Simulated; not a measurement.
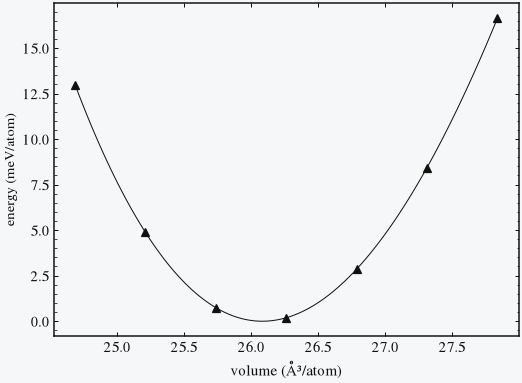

The plot gives the computed energy against volume for MgTe, space group Fm-3m (No. 225).

Starting cell:
```cif
data_structure
_symmetry_space_group_name_H-M 'P 1'
_symmetry_Int_Tables_number 1
_cell_length_a 4.2036
_cell_length_b 4.2036
_cell_length_c 4.2036
_cell_angle_alpha 60.000
_cell_angle_beta 60.000
_cell_angle_gamma 60.000
_cell_volume 52.52
loop_
_atom_site_label
_atom_site_type_symbol
_atom_site_fract_x
_atom_site_fract_y
_atom_site_fract_z
_atom_site_occupancy
Te1 Te 0.50000 0.50000 0.50000 1
Mg1 Mg 0.00000 0.00000 0.00000 1
```

How it was computed, with an electronic-structure code: plane-wave DFT, no spin polarisation; energies at scaled volumes of the given cell, shape and fractions fixed, counted from the fit's minimum, third-order Birch-Murnaghan fit. Level: HSE06.

- k mesh: 6×6×6
- occupations: Fermi–Dirac
- smearing width: 0.05 eV
- potentials: built-in PAW
- wave cutoff: 420 eV
- density cutoff: 1680 eV

This calculation gives: equilibrium volume 26.08 Å³/atom and bulk modulus 50.6 GPa.

Now Te is replaced by S on all its sites, which gives MgS in the same structure. How do these quantities change?

The equilibrium volume falls from 26.08 to 17.52 Å³/atom (−33 %) and the bulk modulus rises from 50.6 to 80.1 GPa (+58 %).

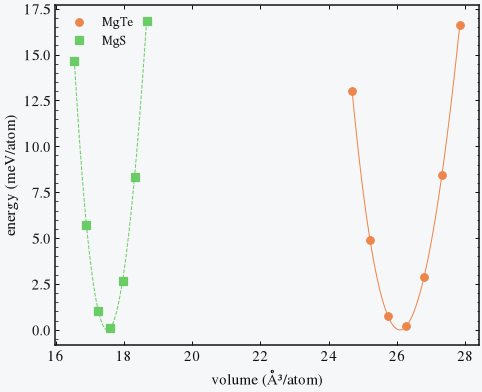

The two results together.

V0 and the bulk modulus come from third-order Birch–Murnaghan fits.

Of two timed runs behind this (HSE06 equation of state; inputs of 2 atoms), the shorter needed 1.9 min of wall time and the longer 2 min, on 2 threads of AMD EPYC 7R13 (Zen 3). The hosts were shared with other jobs. The program was a development build.
